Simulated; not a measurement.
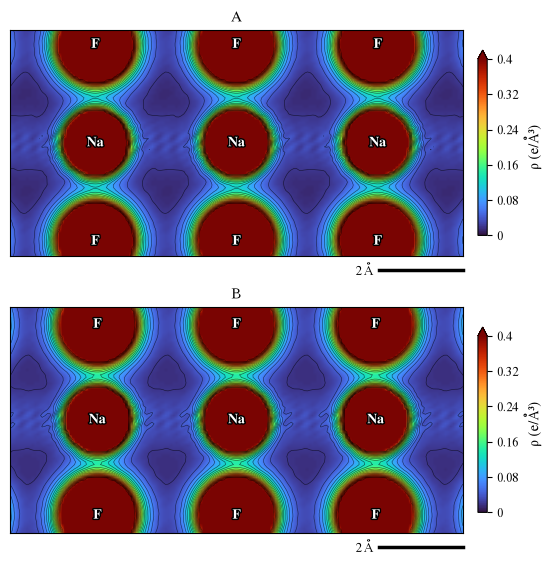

NaF. The valence charge density (pseudo) of two cells that differ in size and shape, on the (11̄0) plane of each (indices in the axes of the calculation cell), at one length scale and on one colour scale: A has 13.5 Å³ an atom and B 12.7.

Space group I4/mmm.

These are results of DFT PBE, scalar-relativistic, plane waves, PAW, not measurements.

In a PAW calculation such maps are meaningful between the atoms, not at the nuclei.

> What changes from the larger cell to the smaller?

From the larger cell to the smaller, the shortest Na–F contact goes from 2.36 to 2.29 Å, and the density at its midpoint from 0.14 to 0.16 e/Å³; the pressure goes from −1.6 to 1.1 GPa; the Kohn–Sham gap goes from 5.9 eV to 6.2 eV.

Timing: two timed runs behind this (PBE single point; inputs of 2 atoms) took 1.6 s of wall time each, on one thread of Arm Neoverse V1. The hosts were shared, so the times are rough. The program was a development build.
